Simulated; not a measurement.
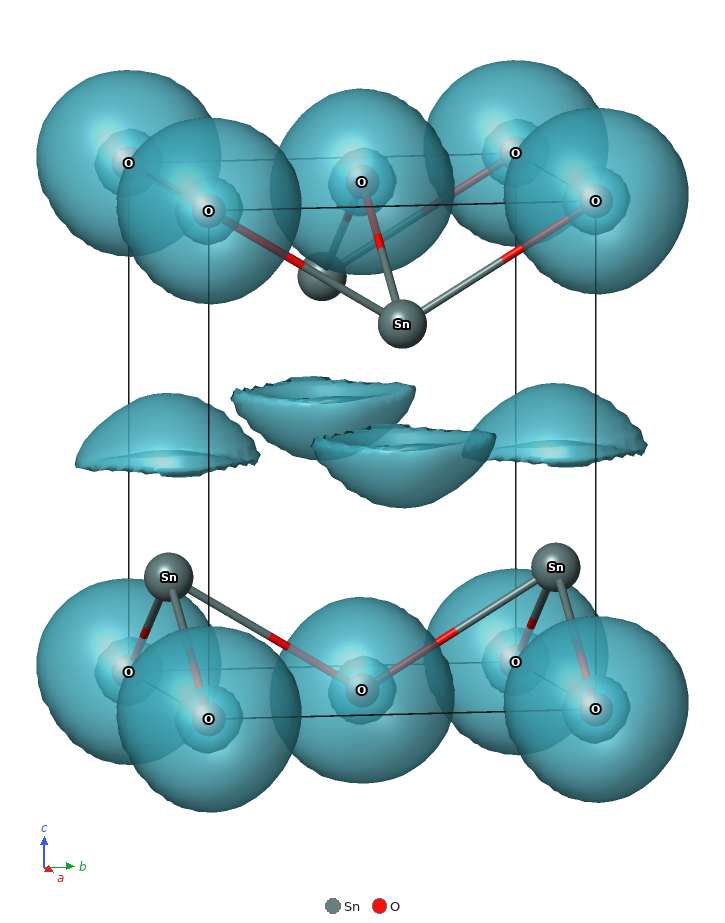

Figure. SnO. Isosurface of the ELF at 0.65 (cyan), seen at an oblique angle. Only the valence region is drawn (cores and ρ < 0.01 e/Å³ removed). Sticks mark near contacts.

Space group P4/nmm; a structure from a database of computed crystals, not necessarily the ambient phase.

Level of theory: DFT r2SCAN, scalar-relativistic, plane waves, PAW.

In a PAW calculation such maps are meaningful between the atoms, not at the nuclei.

Q: Where are the electrons localised?

A: The ELF exceeds this value in two lobes on Sn, pointing away from the bonds (lone pairs) and two regions wrapped around O (the valence shell of each), counted in one cell of 4 atoms. Any copies at cell faces, edges or corners count once. Profiles from the grid: Sn–O (2.22 Å): the ELF peaks at about 0.85 in the valence shell of O, 0.6 Å from its nucleus, and is about 0.20 at the midpoint: no shared electron pair shows on this line.

Q: Does the calculation give a band gap?

A: It is gapped, with a Kohn–Sham gap of 0.36 eV on the k-point mesh (the band edges may lie off the mesh, which would make the gap smaller).

Timing: the r2SCAN cell relaxation behind this (4 atoms in its input) took 32 s of wall time on 2 threads of Intel Xeon 6975P-C (Granite Rapids), with a peak memory of 0.57 GiB. Command: `dft run input.yaml --threads 2 --pin off --max-ram 5120MiB --backend cpu --events-out ev --progress --plain --runs-dir out`. The host was shared with other jobs. The program was a development build.
